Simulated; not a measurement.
## Geometry relaxation, with input and output: Cu₂O

System: Cu₂O (6 atoms in the cell).
Method: DFT PBEsol, scalar-relativistic, plane waves, PAW, no spin polarisation.

The structure derives from an entry of the Crystallography Open Database. Figures and captions count atoms from 1; the log counts them from 0 in places.

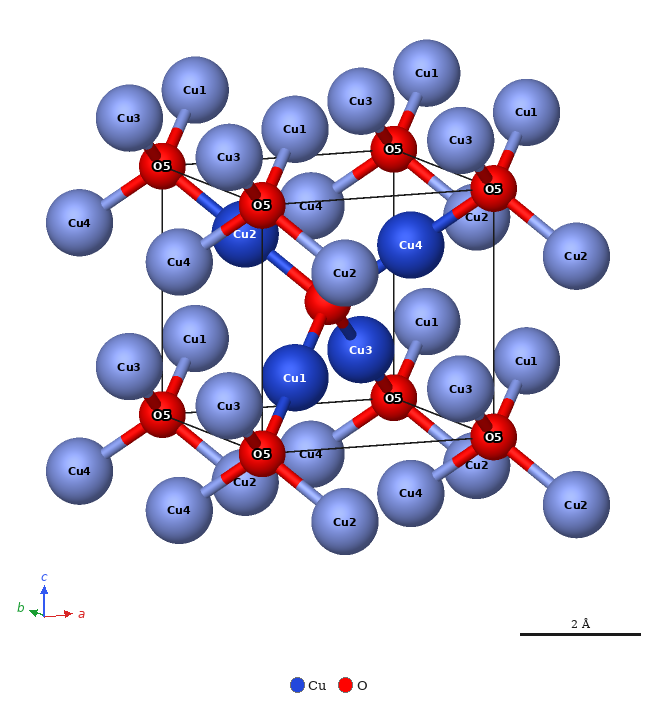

*The input geometry (ball-and-stick view of the cell of the calculation, seen slightly off an axis; neighbours outside the cell are drawn fainter; atoms are numbered from 1 in the order of the input).*

Near neighbours in the crystal (not all of them lie inside the picture): Cu has 2 O at 1.83 Å; O has 4 Cu at 1.83 Å.

Results in brief

| quantity | value |
| --- | --- |
| outcome | converged |
| space group (tolerance 0.01 Å) | Pn-3m (224) |
| electrons treated | 88 |
| free energy | −27473.9458 eV |
| Fermi energy | 11.298 eV |
| gap on the k-point mesh | 0.56 eV |
| pressure | 0.00 GPa |
| final volume | 75.28 Å³ |
| largest force (length of the vector) at the end | under 0.001 eV/Å |
| final cell | a = 4.222 Å, b = 4.222 Å, c = 4.222 Å, α = 90.00°, β = 90.00°, γ = 90.00° |
| hardware | 2 threads of Arm Neoverse V2, 24 GiB of memory available, shared host |
| wall time | 8.6 s (CPU time 17 s) |
| peak memory | 0.42 GiB |

The input
```yaml
crystal:
  lattice:
    - [4.2223527934, 0.0, 0.0]
    - [0.0, 4.2223527934, 0.0]
    - [0.0, 0.0, 4.2223527934]
  atoms:
    - { symbol: Cu, position: [0.25, 0.25, 0.25] }
    - { symbol: Cu, position: [0.25, 0.75, 0.75] }
    - { symbol: Cu, position: [0.75, 0.75, 0.25] }
    - { symbol: Cu, position: [0.75, 0.25, 0.75] }
    - { symbol: O, position: [0.0, 0.0, 0.0] }
    - { symbol: O, position: [0.5, 0.5, 0.5] }
basis:
  ecutwfc: 420
kpoints:
  mp_grid: { grid: [8, 8, 8] }
hamiltonian:
  xc: pbesol
scf:
  occupations: { method: fixed }
output:
  forces: true
  stress: true
  eigenvalues: true
  write_density: true
  write_potential: true
  elf: true
  volumetric_format: npy
relax:
  adjacent_minimum: "off"
  f_tol: 0.001
  max_steps: 60
  cell: { stress_tol: 0.01 }
```

Launch command:
```bash
dft run input.yaml --threads 2 --pin off --max-ram 5120MiB --backend cpu --events-out ev --progress --plain --runs-dir out
```

Output
```
Engine: dft, aarch64-unknown-linux-gnu
Pseudopotentials: kind: paw
Pseudopotential: Cu, paw, valence charge 19, recommended cutoff 420 eV (normal), Cu.paw
Pseudopotential: O, paw, valence charge 6, recommended cutoff 420 eV (normal), O.paw
Functional definition: PBEsol
  exchange = pbesol_x
  correlation = pbesol_c
Crystal: 6 atoms, lattice volume = 75.277 Å³
Basis set: ecut = 420 eV, 1419 PW (Γ), exchange–correlation on 60×60×60 points (8 copies of the dense FFT grid, shifted against one another)
Bands: 53, of which v1, the nominal top of the filled ones, is band 44 counted from 1 (43 counted from 0)
Symmetry: 48 space group operations
Space group: Pn-3m (ITA 224), of the structure as read, at distance tolerance 4.2e-5 Å
k-points: 35 of 512
Non-local potential: Cu, projectors of the file, l = 0: 3, l = 1: 2, l = 2: 3, l = 3: 1
Non-local potential: O, projectors of the file, l = 0: 2, l = 1: 2, l = 2: 1
PAW form: soft (Blöchl's): semilocal exchange-correlation on the pseudo side does not see the compensation charge
PAW frozen core: Cu, regenerated for the run's functional, and the local potential with it (the file was generated under x = pbe(κ = 0.804, μ = 0.2195149727645171), c = pbe(β = 0.06672455060314922))
PAW frozen core: O, regenerated for the run's functional, and the local potential with it (the file was generated under x = pbe(κ = 0.804, μ = 0.2195149727645171), c = pbe(β = 0.06672455060314922))
PAW one-centre angular grid: Cu, 590 points (default); XC on 64 Gauss nodes
PAW one-centre angular grid: O, 110 points (default); XC on 64 Gauss nodes
Initial density: superposition of atomic densities (neutral atoms: chi_scale 0, normalization atom), corrected by the library's trained network
Initial wavefunctions: pseudopotential atomic-orbital guess
Functional: x = pbesol(κ = 0.804, μ = 0.12345679012345678), c = pbesol(β = 0.046)
SCF iter   1: F=—  HF=-27473.994914 eV  |F-HF|=—  |Δ(HF+E_count)|=         —  Δρ=2.02e-2  dr2=2.02e-1  ethr=1.77e-3  ⟨swp⟩=4.9  Hψ=6027  notcnv=0  defer=222
preconditioner: auto → Resta (q_TF=auto, 2.800 Å⁻¹)  ε∞=11.1  [insulator: Δε(μ)=0.555 eV  Ē_g=10.070 eV  n_scr=26 (ndim 8)  ℏωp=32.0 eV  f_vac=0.018  ε∞_Penn≈11.1]
SCF iter   2: F=—  HF=-27473.961535 eV  |F-HF|=—  |Δ(HF+E_count)|=   3.34e-2  Δρ=9.83e-3  dr2=3.76e-2  ethr=2.29e-4  ⟨swp⟩=2.2  Hψ=3178  notcnv=0  defer=229
SCF iter   3: F=—  HF=-27473.947505 eV  |F-HF|=—  |Δ(HF+E_count)|=   1.40e-2  Δρ=4.12e-3  dr2=8.60e-3  ethr=4.28e-5  ⟨swp⟩=2.6  Hψ=3138  notcnv=0  defer=236
SCF iter   4: F=—  HF=-27473.946116 eV  |F-HF|=—  |Δ(HF+E_count)|=   1.39e-3  Δρ=1.42e-3  dr2=1.33e-3  ethr=9.77e-6  ⟨swp⟩=2.4  Hψ=2328  notcnv=0  defer=238
SCF iter   5: F=—  HF=-27473.945910 eV  |F-HF|=—  |Δ(HF+E_count)|=   2.06e-4  Δρ=3.80e-4  dr2=6.83e-5  ethr=1.51e-6  ⟨swp⟩=2.2  Hψ=2311  notcnv=0  defer=122
SCF iter   6: F=—  HF=-27473.945841 eV  |F-HF|=—  |Δ(HF+E_count)|=   6.91e-5  Δρ=7.03e-5  dr2=3.59e-6  ethr=7.76e-8  ⟨swp⟩=2.1  Hψ=2629  notcnv=0  defer=104
SCF iter   7: F=—  HF=-27473.945841 eV  |F-HF|=—  |Δ(HF+E_count)|=   2.06e-7  Δρ=3.75e-5  dr2=8.67e-7  ethr=4.08e-9  ⟨swp⟩=2.7  Hψ=3179  notcnv=0  defer=104
SCF iter   8: F=-27473.945841 eV  HF=-27473.945841 eV  |F-HF|=3.39e-9  |Δ(HF+E_count)|=   3.45e-8  Δρ=4.88e-6  dr2=1.56e-8  ethr=1.14e-10  ⟨swp⟩=11.8  Hψ=13289  notcnv=0
SCF 1 converged in 8 iterations: F = -27473.945841 eV  dr2 = 1.56e-8
  greatest PAW one-centre occupation: 1.000 electrons in one spin orbital (limit 2), on the Cu atom at site 2 (counted from 0), in its partial waves of l = 0
relax step   1: F+E_penalty+E_count = -27473.94584087 eV  Δ(F+E_penalty+E_count) = +0.000e0 eV  max|allowed force component| = 3.855e-18 eV/Å  Δτ_max = 0.0000 Å  P = -0.002 GPa  Ω = 75.277 Å³  (8 SCF iters, dr2 threshold 1.00e-7 eV, accepted)
Initial density: handed on by an earlier stage of this run
Initial wavefunctions: pseudopotential atomic-orbital guess (no wavefunctions were taken with the density)
iter 1 solved again at ethr=8.86e-8 eV; its pass at ethr=3.10e-3 eV (dr2=7.80e-5 eV) is discarded
SCF iter   1: F=—  HF=-27473.945948 eV  |F-HF|=—  |Δ(HF+E_count)|=         —  Δρ=5.03e-6  dr2=1.65e-8  ethr=8.86e-8  ⟨swp⟩=3.0  Hψ=9985  notcnv=0  defer=236
eigensolver tolerance schedule: the retry pair's looser diagonalisation over-reported the residual by 4711.78 of it (diagonalisation noise at 0.16 of the residual, at the tolerance the schedule requests for it); recorded, not acted on — ethr = c·dr2/N_el stays at c = 1.0e-1
preconditioner: auto → Resta (q_TF=auto, 2.800 Å⁻¹)  ε∞=10.9  [insulator: Δε(μ)=0.561 eV  Ē_g=10.168 eV  n_scr=26 (ndim 8)  ℏωp=32.0 eV  f_vac=0.015  ε∞_Penn≈10.9]
SCF iter   2: F=—  HF=-27473.945841 eV  |F-HF|=—  |Δ(HF+E_count)|=   1.07e-4  Δρ=4.74e-6  dr2=8.12e-9  ethr=1.88e-11  ⟨swp⟩=2.6  Hψ=3472  notcnv=0  defer=121
SCF iter   3: F=—  HF=-27473.945841 eV  |F-HF|=—  |Δ(HF+E_count)|=  7.28e-12  Δρ=2.35e-6  dr2=3.93e-9  ethr=9.23e-12  ⟨swp⟩=2.1  Hψ=2617  notcnv=0  defer=121
SCF iter   4: F=—  HF=-27473.945841 eV  |F-HF|=—  |Δ(HF+E_count)|=   1.14e-9  Δρ=1.10e-6  dr2=8.57e-10  ethr=4.46e-12  ⟨swp⟩=1.0  Hψ=1751  notcnv=0  defer=121
SCF iter   5: F=—  HF=-27473.945841 eV  |F-HF|=—  |Δ(HF+E_count)|=  3.27e-10  Δρ=3.50e-7  dr2=5.30e-11  ethr=1.00e-12  ⟨swp⟩=2.4  Hψ=2485  notcnv=0  defer=121
SCF iter   6: F=—  HF=-27473.945841 eV  |F-HF|=—  |Δ(HF+E_count)|=  2.55e-11  Δρ=7.92e-8  dr2=3.48e-12  ethr=1.00e-12  ⟨swp⟩=1.0  Hψ=1751  notcnv=0  defer=121
SCF iter   7: F=-27473.945841 eV  HF=-27473.945841 eV  |F-HF|=1.09e-11  |Δ(HF+E_count)|=  3.64e-12  Δρ=4.36e-8  dr2=8.98e-13  ethr=1.00e-12  ⟨swp⟩=9.8  Hψ=8657  notcnv=0
SCF 2 converged in 7 iterations: F = -27473.945841 eV  dr2 = 8.98e-13
relax step   2: F+E_penalty+E_count = -27473.94584088 eV  Δ(F+E_penalty+E_count) = -7.269e-9 eV  max|allowed force component| = 3.611e-29 eV/Å  Δτ_max = 0.0000 Å  P = -0.002 GPa  Ω = 75.277 Å³  stress off target by 1.81e-3 GPa  SCF on the basis re-selected at this cell (its energy is not comparable with the rows above)  (7 SCF iters)
```

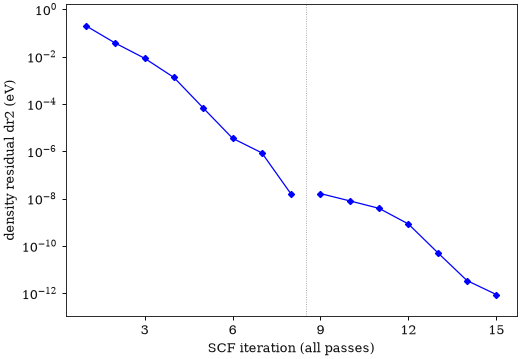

*Convergence of the self-consistent field: density residual dr2 against the SCF iteration. The dotted lines part the SCF passes of the relaxation: geometry steps, rejected trials and re-solves on a re-selected basis.*

The passes take 8 and 7 iterations.

```
basis re-selected at this cell: Δ(F+E_penalty+E_count) = -7.269e-9 eV, ΔP = +0.000 GPa vs the last step (what re-selecting the basis moved, of the pressure what is left beyond the Pulay correction that the steps carried, after the strain that the cell walked since its last selection, with what the two solves' SCF thresholds leave and, on support functions, any second-order correction that the steps lacked; it is no measure of the basis error at this ecutwfc). This SCF's stress stands 1.81e-3 GPa from its target on what of the cell is left free (relax.cell.stress_tol is 1.00e-2 GPa) and its largest allowed force component is 3.61e-29 eV/Å (relax.f_tol is 1.00e-3 eV/Å): within both
SCF converged after 7 iterations
Free energy (F): -27473.945841 eV
Harris-Foulkes:  -27473.945841 eV  (|F-HF|=1.09e-11)
Internal energy: -27473.945841 eV  (E = F + TS)
E sigma→0 (E₀):  -27473.945841 eV
Fermi energy:    11.297741 eV
--- Per-component energies (eV) ---
  E_band       = -1807.683462
  E_kinetic    = 1545.050493
  E_local      = -19546.506937  (includes V_loc(G=0)·N_el)
  E_nonlocal   = 1682.988237
  E_hartree    = 8520.621161
  E_xc         = -494.751551
  E_vxc        = -639.277216  (∫ρ·V_xc dr)
  E_paw        = -6822.763818  (= ΣΔE_a)
  E_vpaw       = -1891.186230  (= ΣTr[D̂ρ^β])
  E_aug_tail   = 0.005708  (compensation charges beyond the density's cutoff)
  E_ewald      = -12359.484518
  E_core_change = 0.895385  (= ΣΔE_core)
  E_smearing   = -0.000000  (= −TS)
  E_closure    = 0.000000  (closes the sum)
  Σ components = -27473.945841   (vs F -27473.945841, Δ=0.00e0)
--- Forces (eV/Å), atoms counted from 1 ---
  atom   1  Cu     0.00000000    -0.00000000     0.00000000
  atom   2  Cu     0.00000000    -0.00000000    -0.00000000
  atom   3  Cu     0.00000000    -0.00000000    -0.00000000
  atom   4  Cu     0.00000000    -0.00000000    -0.00000000
  atom   5  O      0.00000000     0.00000000     0.00000000
  atom   6  O      0.00000000     0.00000000     0.00000000
  max |Σ_I F_I| component: 2.12e-28 eV/Å
--- Stress (GPa, compression-positive) ---
       -0.001806       0.000000       0.000000
        0.000000      -0.001806       0.000000
        0.000000       0.000000      -0.001806
  P = ⅓ Tr σ = -0.0018 GPa (-0.018 kbar)
--- Band table (eV; the first three rows and the last of 35) ---
  k-point 0: bands = ["-100.5462", "-100.5444", "-100.5444", "-100.5444", "-58.2702", "-58.2536", "-58.2536", "-58.2536", "-58.0133", "-58.0133", "-58.0045", "-58.0045", "-58.0045", "-58.0007", "-58.0007", "-58.0007", "-9.0708", "-8.2458", "3.7171", "3.7171", "3.7171", "6.1876", "6.2701", "6.2701", "6.2701", "8.1321", "8.1321", "8.2553", "8.2553", "8.2553", "9.2048", "9.2048", "9.3177", "9.3177", "9.3177", "9.4716", "9.4716", "9.4716", "9.6858", "9.6858", "9.6858", "11.2977", "11.2977", "11.2977", "11.8584", "12.3512", "12.3512", "19.3243", "19.3243", "19.3243", "20.6084", "20.6084", "20.6084"]
  k-point 1: bands = ["-100.5462", "-100.5445", "-100.5445", "-100.5445", "-58.2695", "-58.2542", "-58.2536", "-58.2536", "-58.0130", "-58.0129", "-58.0049", "-58.0044", "-58.0044", "-58.0012", "-58.0008", "-58.0008", "-9.0393", "-8.2768", "3.7587", "3.7778", "3.7778", "5.8032", "6.1047", "6.1047", "6.5628", "8.1605", "8.2347", "8.2571", "8.3819", "8.3819", "9.1965", "9.2165", "9.2822", "9.3467", "9.3467", "9.4235", "9.4992", "9.4992", "9.5848", "9.6694", "9.6694", "10.6447", "11.2568", "11.2568", "11.9956", "12.6194", "13.0543", "18.9751", "19.2431", "19.2431", "19.7445", "20.2272", "20.2272"]
  k-point 2: bands = ["-100.5460", "-100.5447", "-100.5445", "-100.5445", "-58.2678", "-58.2560", "-58.2536", "-58.2536", "-58.0120", "-58.0115", "-58.0058", "-58.0042", "-58.0042", "-58.0026", "-58.0011", "-58.0011", "-8.9494", "-8.3653", "3.8866", "3.9509", "3.9509", "5.3150", "5.7307", "5.7307", "6.8810", "8.2323", "8.2472", "8.4502", "8.6394", "8.6394", "9.1733", "9.1760", "9.1883", "9.2499", "9.3492", "9.3492", "9.4857", "9.5937", "9.5937", "9.6869", "9.6869", "9.8390", "11.1396", "11.1396", "12.3876", "13.3110", "13.8532", "18.2563", "18.7063", "19.0498", "19.0498", "19.5719", "19.5719"]
  k-point 34: bands = ["-100.5451", "-100.5449", "-100.5449", "-100.5449", "-58.2708", "-58.2535", "-58.2535", "-58.2535", "-58.0125", "-58.0125", "-58.0125", "-58.0012", "-58.0012", "-58.0009", "-58.0009", "-58.0009", "-8.8726", "-8.3322", "3.8245", "3.8245", "3.8245", "5.3324", "5.3324", "5.3324", "7.9048", "7.9048", "7.9048", "8.6561", "8.6561", "8.9144", "8.9144", "8.9144", "9.2661", "9.2661", "9.2661", "9.4847", "9.4847", "9.4847", "9.6291", "9.6291", "10.2644", "10.7084", "10.7084", "10.7084", "13.6240", "13.6240", "13.6240", "16.2318", "16.2318", "16.2318", "18.3014", "19.1953", "25.2537"]
--- Relaxed structure (1 steps of the walk, 1 accepted, 1 SCFs on fresh bases) ---
  F+E_penalty+E_count = -27473.94584088 eV   max|allowed force component| = 3.611e-29 eV/Å   (the final SCF, on the basis selected at the relaxed cell)
  cell:  # Å, volume = 75.2772 Å³
    - [4.2223527934, 0.0, 0.0]
    - [0.0, 4.2223527934, 0.0]
    - [0.0, 0.0, 4.2223527934]
  atoms:
    - { symbol: Cu, position: [0.25, 0.25, 0.25] }
    - { symbol: Cu, position: [0.25, 0.75, 0.75] }
    - { symbol: Cu, position: [0.75, 0.75, 0.25] }
    - { symbol: Cu, position: [0.75, 0.25, 0.75] }
    - { symbol: O, position: [0.0, 0.0, 0.0] }
    - { symbol: O, position: [0.5, 0.5, 0.5] }
```

Trajectory as extended XYZ (Å, eV, eV/Å), 2 frames, from step=1 to step=2
```
6
Lattice="4.2224 0.0000 0.0000 0.0000 4.2224 0.0000 0.0000 0.0000 4.2224" Properties=species:S:1:pos:R:3:forces:R:3 step=1 energy=-27473.94584 pressure_GPa=-0.00
Cu    1.0556    1.0556    1.0556    0.0000   0.0000   0.0000
Cu    1.0556    3.1668    3.1668    0.0000   0.0000   0.0000
Cu    3.1668    3.1668    1.0556    0.0000   0.0000   0.0000
Cu    3.1668    1.0556    3.1668    0.0000   0.0000   0.0000
O     0.0000    0.0000    0.0000    0.0000   0.0000   0.0000
O     2.1112    2.1112    2.1112    0.0000   0.0000   0.0000
6
Lattice="4.2224 0.0000 0.0000 0.0000 4.2224 0.0000 0.0000 0.0000 4.2224" Properties=species:S:1:pos:R:3:forces:R:3 step=2 energy=-27473.94584 pressure_GPa=-0.00
Cu    1.0556    1.0556    1.0556    0.0000   0.0000   0.0000
Cu    1.0556    3.1668    3.1668    0.0000   0.0000   0.0000
Cu    3.1668    3.1668    1.0556    0.0000   0.0000   0.0000
Cu    3.1668    1.0556    3.1668    0.0000   0.0000   0.0000
O     0.0000    0.0000    0.0000    0.0000   0.0000   0.0000
O     2.1112    2.1112    2.1112    0.0000   0.0000   0.0000
```

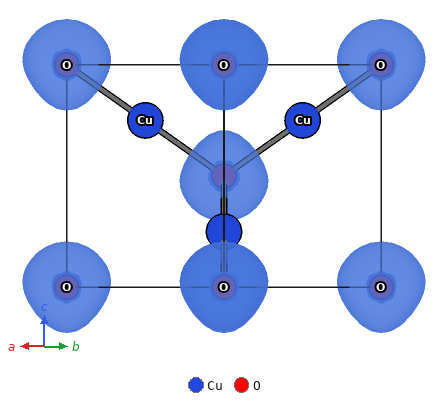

*Isosurface of the ELF at 0.6 (blue), seen along [110]. Only the valence region is drawn (cores and ρ < 0.01 e/Å³ removed). Sticks mark near contacts. The outline is the cell set on symmetry axes.*

Along the contacts the grid gives the following. Cu–O (1.83 Å): the ELF is about 0.25 at the midpoint. In a PAW calculation such maps are meaningful between the atoms, not at the nuclei.

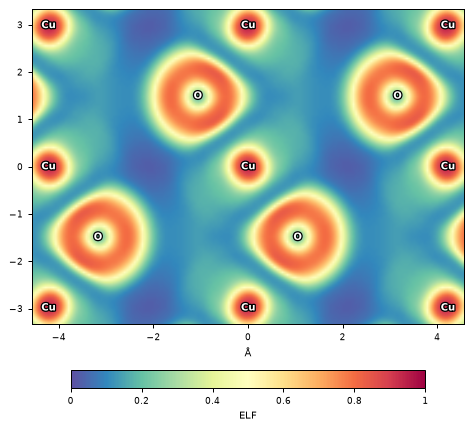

*Electron localisation function on the (110) plane of the conventional cell.*

The plane passes through Cu and O nuclei. Cu–O (1.83 Å): the ELF is about 0.25 at the midpoint. The strong features right at Cu lie inside the PAW spheres (semicore, d or f shells) and say nothing about bonding.
